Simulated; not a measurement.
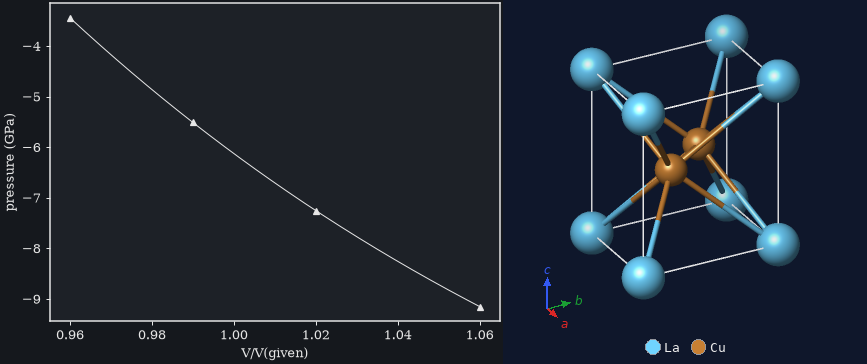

Plotted: pressure against V/V(given) for LaCu₂, space group P6/mmm (No. 191). The conventional cell is drawn beside the plot.

Starting cell:
```
CELL_PARAMETERS angstrom
4.34600 0.00000 0.00000
-2.17300 3.76370 0.00000
0.00000 0.00000 3.80700
ATOMIC_POSITIONS crystal
La 0.00000 0.00000 0.00000
Cu 0.33333 0.66667 0.50000
Cu 0.66667 0.33333 0.50000
```

Method: periodic Kohn-Sham DFT of a crystal at fixed atoms, scaled to the stated factor times the given cell; pressure positive in compression. Level: LDA.

method frozen-core PAW; relativity scalar; k mesh 11×11×11; occupations Fermi–Dirac; smearing width 0.05 eV; wave cutoff 420 eV; PAW set soft_2.

V(given) is 20.76 Å³/atom.

From this curve and the settings, what does the calculation give for the largest field gradient Vzz at the same points?

The largest field gradient Vzz falls from 5.449 1e21 V/m² at V/V(given) 0.96 to 4.621 1e21 V/m² at 1.06.

```csv
V/V(given),largest field gradient Vzz (1e21 V/m²)
0.96,5.449
0.99,5.191
1.02,4.940
1.06,4.621
```

Keep in mind: PAW files made with PBE; field gradient without spin-orbit coupling on heavy atoms; no gap: field gradients move with the k mesh; no spin-orbit coupling on heavy atoms; the volumes run don't bracket the minimum of the energy, so any equilibrium value is extrapolated; the atomic fractions, and in a volume scan the shape, are frozen while scaling, which makes layered, chain and framework solids too stiff.

Time and hardware: 4 timed runs behind this (inputs of 3 atoms) took 14 to 23 s of wall time each, on one thread of Arm Neoverse V1. Launch command: `dft run input.yaml --threads 1 --pin off --max-ram 4096MiB --backend cpu --events-out ev --progress --plain --runs-dir out`. The hosts were shared, and the program was a development build.
